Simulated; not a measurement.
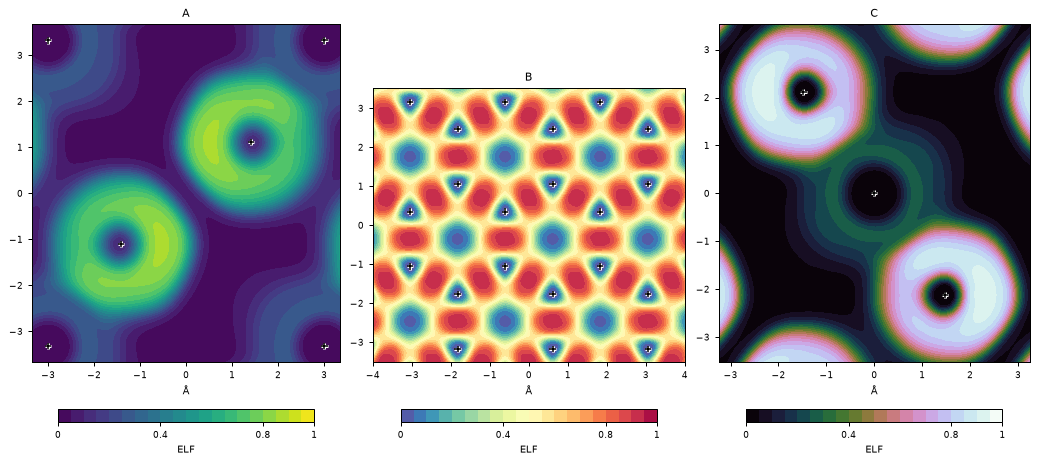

The electron localisation function of 3 systems, each on a plane through atoms (crosses mark nuclei in the plane).

All numbers below come from an electronic-structure code, DFT PBE+D3(BJ), scalar-relativistic, plane waves, PAW.

System 1: SnSe₂, the (110) plane of the conventional cell. Space group P-3m1.

```
Sn Se
1.0
     3.83905    0.00000    0.00000
    -1.91952    3.32471    0.00000
     0.00000    0.00000    6.01163
Sn Se
1 2
Direct
  0.00000 0.00000 0.00000
  0.33333 0.66667 0.26515
  0.66667 0.33333 0.73485
```

System 2: C, the (001) plane of the conventional cell. Space group R-3m; a cell that goes back to a database of computed crystals (as listed there, or changed since), not necessarily the ambient phase; computed pressure about 18 GPa in this cell.

```
C
1.0
     2.11121    1.21893   -0.01200
    -2.11121    1.21893    0.01200
     0.04792    0.00000    8.43250
C
6
Direct
  0.33333 0.66667 0.00049
  0.00000 0.00000 0.33382
  0.66667 0.33333 0.66716
  0.33333 0.66667 0.33284
  0.00000 0.00000 0.66618
  0.66667 0.33333 0.99951
```

System 3: SnS₂, the (110) plane of the conventional cell. Space group P-3m1.

```
Sn S
1.0
     3.66974    0.00000    0.00000
    -1.83487    3.17809    0.00000
     0.00000    0.00000    5.79992
Sn S
1 2
Direct
  0.00000 0.00000 0.00000
  0.66667 0.33333 0.25486
  0.33333 0.66667 0.74514
```

### Which map belongs to which system?

Panel A is system 1, SnSe₂: the plane holds Sn and Se. Sn–Se (2.73 Å): the ELF is about 0.60 at the midpoint. Panel B is system 2, C: the plane holds C. C–C (1.41 Å): the ELF peaks at about 0.95 between the atoms: localised, covalent bonding. Panel C is system 3, SnS₂: the plane holds Sn and S. Sn–S (2.58 Å): the ELF peaks at about 0.85 in the valence shell of S, 0.8 Å from its nucleus, and is about 0.55 at the midpoint.

Run times: 3 timed runs behind this (PBE+D3(BJ) cell relaxation; inputs of 2 to 3 atoms) took 3.5 s to 2 min of wall time each, on 1 to 4 threads of various Arm Neoverse and Intel Xeon processors. Launch command of the longest: `dft run input.yaml --threads 1 --pin off --max-ram 3072MiB --backend cpu --events-out ev --progress --plain --runs-dir out`. The hosts were shared, and the program was a development build.
